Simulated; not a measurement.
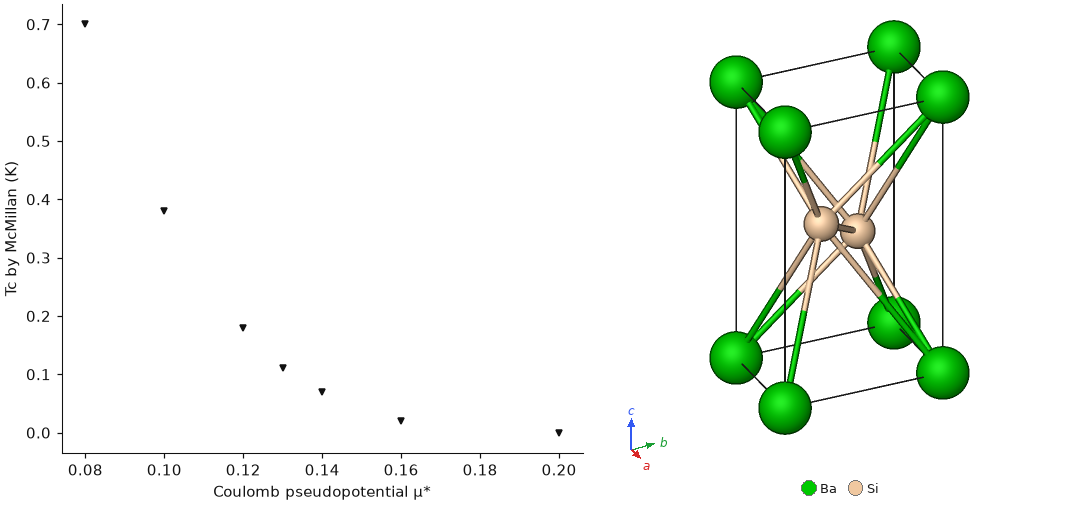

Plotted: Tc by McMillan against Coulomb pseudopotential μ* for BaSi₂, space group P-3m1 (No. 164). The cell is drawn beside the plot.

The given structure:
```
CELL_PARAMETERS angstrom
4.06793 0.00000 0.00000
-2.03397 3.52293 0.00000
0.00000 0.00000 5.34668
ATOMIC_POSITIONS crystal
Ba 0.00000 0.00000 0.00000
Si 0.33333 0.66667 0.43543
Si 0.66667 0.33333 0.56457
```

How it was computed, with an electronic-structure code: plane-wave density functional theory, PAW datasets, Methfessel-Paxton smearing 0.2 eV: electron-phonon coupling from a displaced supercell and closed forms of the transition temperature against the Coulomb pseudopotential; spin fluctuations left out. Level: PBE, no spin polarisation.

PAW set soft_2; wave cutoff 420 eV; k mesh 10×10×6; supercell (2, 2, 2); fine mesh 20×20×12.

From this curve and the settings, what does the calculation give for the Tc by Allen–Dynes at the same points?

The Tc by Allen–Dynes falls from 0.71 K at Coulomb pseudopotential μ* 0.08 to 0.00 K at 0.20.

```csv
Coulomb pseudopotential μ*,Tc by Allen–Dynes (K)
0.08,0.71
0.10,0.39
0.12,0.18
0.13,0.11
0.14,0.07
0.16,0.02
0.20,0.00
```

Note: no spin-orbit coupling, which matters for these elements; not converged in the fine mesh; small supercell, couplings not converged in it.

Timing: the PBE phonon run behind this took 4.1 min of wall time on 8 threads of Arm Neoverse V1, with a peak memory of 3.5 GiB. Launch command: `dft run input.yaml --threads 8 --pin off --max-ram 15360MiB --backend cpu --events-out ev --progress --plain --runs-dir out`. The host was shared, so the time is rough. The program was a development build.
